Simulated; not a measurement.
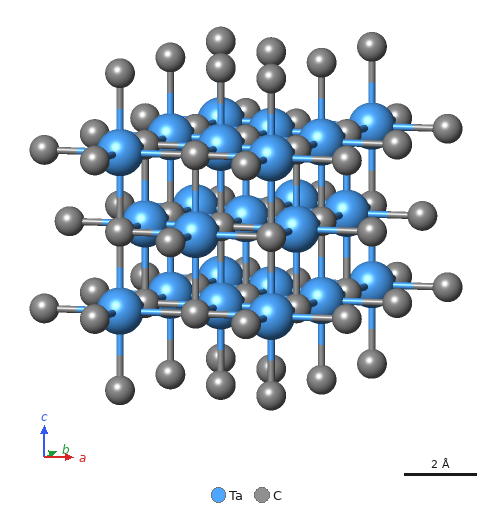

Starting structure of crystalline TaC (set up in Fm-3m) (coarse preliminary run). The picture is a ball-and-stick view of the conventional cell (4 times the calculation's cell), repeated 1 × 2 × 1 with one cell outlined, seen slightly off an axis. Lengths and directions refer to the drawn axes.

All numbers below come from an electronic-structure code, DFT PBE+D3(BJ), scalar-relativistic, plane waves, PAW.

Input
```yaml
crystal:
  lattice:
    - [0.0, 2.23389769, 2.23389769]
    - [2.23389769, 0.0, 2.23389769]
    - [2.23389769, 2.23389769, 0.0]
  atoms:
    - { symbol: Ta, position: [0.0, 0.0, 0.0] }
    - { symbol: C, position: [0.5, 0.5, 0.5] }
basis:
  ecutwfc: 420
kpoints:
  mp_grid: { grid: [6, 6, 6] }
hamiltonian:
  xc: pbe
  dispersion: d3bj
scf:
  occupations: { method: gaussian, width: 0.1 }
  lower_state_search: "off"
output:
  forces: true
  stress: true
  eigenvalues: true
relax:
  adjacent_minimum: "off"
  f_tol: 0.04
  max_steps: 70
  cell: { stress_tol: 0.4 }
```

Run as
```bash
dft run input.yaml --threads 1 --pin off --max-ram 2048MiB --backend cpu --events-out ev --progress --plain --runs-dir out
```

Question: Predict the outcome.

Answer: The energy falls by 3.0 meV per atom in 2 accepted moves (3 points after the start). All forces vanish by symmetry, so only the cell relaxes. The pressure goes from −5.28 to −0.13 GPa. At 1 point the geometry stayed and the basis and grid were re-selected for the new cell (energy shift of 0.3 meV per atom at most each time). No atom moves by more than 0.005 Å relative to the cell. The drawn cell changes as follows: a = b = c 4.468 → 4.444 Å (−0.5 %); the volume changes by −1.6 %. Among the contacts that change: Ta1–Ta1 3.159 → 3.143 Å, Ta1–C2 2.234 → 2.222 Å. The space group stays Fm-3m (No. 225).

The PBE+D3(BJ) cell relaxation behind this (2 atoms in its input) took 2.5 s (wall time) on one thread of Arm Neoverse V1, with a peak memory of 0.27 GiB. The host was shared, so the time is rough. The program was a development build.
